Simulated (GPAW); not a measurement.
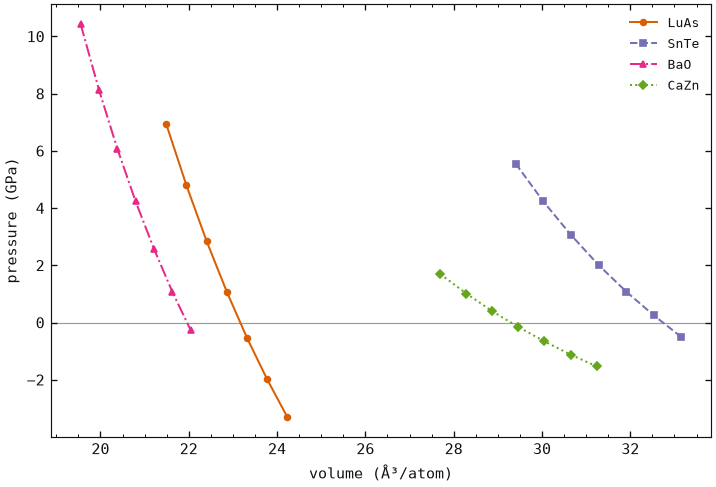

**Figure.** Pressure against volume, with one curve for each compound, for BaO, CaZn, LuAs and SnTe (all in space group Fm-3m (No. 225)).

Settings that differ: LuAs: wave cutoff 800 eV, k mesh 7×7×7; SnTe: wave cutoff 600 eV, k mesh 6×6×6; BaO: wave cutoff 800 eV, k mesh 8×8×8; CaZn: wave cutoff 600 eV, k mesh 8×8×8.

The fitted equilibrium volumes, smallest first, are BaO 21.980, LuAs 23.183, CaZn 29.320, SnTe 32.742 Å³/atom. The fitted bulk moduli, smallest first, are CaZn 27.1, SnTe 39.7, BaO 68.5, LuAs 79.9 GPa. For LuAs, the pressure falls from 6.93 GPa at volume 21.49 Å³/atom to −3.31 GPa at 24.23 Å³/atom, and changes sign near 23.17 Å³/atom. For SnTe, the pressure falls from 5.55 GPa at volume 29.40 Å³/atom to −0.51 GPa at 33.16 Å³/atom, and changes sign near 32.74 Å³/atom. For BaO, the pressure falls from 10.44 GPa at volume 19.55 Å³/atom to −0.27 GPa at 22.04 Å³/atom, and changes sign near 21.96 Å³/atom.

How it was computed, with GPAW 26.7.0: PAW DFT in plane waves, on a grid or in atomic orbitals, no spin polarisation; energies at scaled volumes of the given cell, shape and fractions fixed, counted from the fit's minimum, third-order Birch-Murnaghan fit. Level: PBE.

occupations Fermi–Dirac; smearing width 0.05 eV; potentials GPAW PAW data sets (gpaw data 1.2.1).

Note: compensation charges of f shells cut short (LuAs); the fit and the printed pressures may not fully agree, or the minimum may lie near the end of the range (BaO).

Cost: 4 timed runs behind this (PBE equation of state; inputs of 2 atoms) took 48 s to 3.1 min of wall time each, on one thread of various Arm Neoverse and Intel Xeon processors. The hosts were shared with other jobs.
